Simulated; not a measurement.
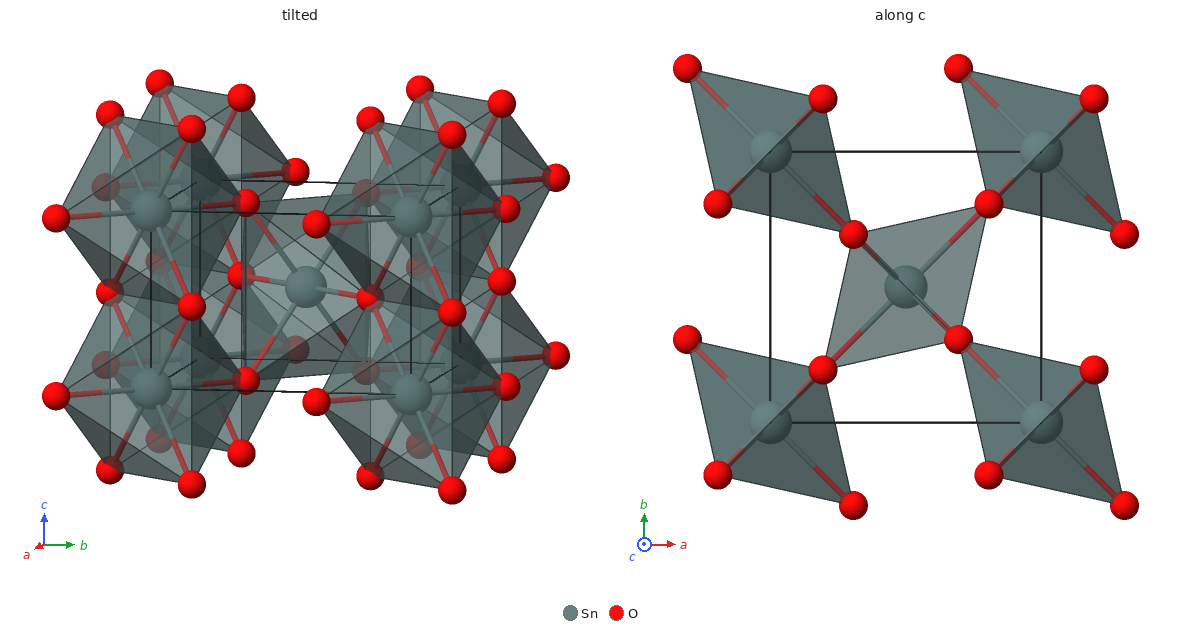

Drawn in the polyhedral manner and seen slightly off an axis and along the c axis. The box is the conventional unit cell; atoms on or close to its faces, edges and corners are drawn wherever they repeat. A few atoms beyond the faces are included.

SnO2, space group P4_2/mnm (No. 136), a = 4.72 Å, b = 4.72 Å, c = 3.19 Å, α = 90.00°, β = 90.00°, γ = 90.00°.

The numbers come from DFT LDA, scalar-relativistic, plane waves, PAW, using wavefunction cutoff 420 eV, k-points about 0.23 Å⁻¹ apart, no spin polarisation.

> Predict the gap.

A semiconductor at this level, with a gap of 1.16 eV on the k-mesh (the true edges may lie between mesh points, so the gap can be somewhat smaller).

> State the electronic part of the dielectric constant.

ε∞ averages 4.5.

The model was built from a structure listed in the Materials Project. Earlier steps of the study, as a rule a relaxation of our own, may have changed the cell and positions, so they can lie some per cent off the listed ones. The program was used for an electronic-structure calculation on it.

Run time: the LDA phonon run behind this took 12 min of wall time on 4 threads of Intel Xeon at 2.5 GHz (Skylake/Cascade Lake), with a peak memory of 4.2 GiB. Launch command: `dft run input.yaml --threads 4 --pin off --max-ram 12288MiB --backend cpu --events-out ev --progress --plain --runs-dir out`. The host was shared, and the program was a development build.
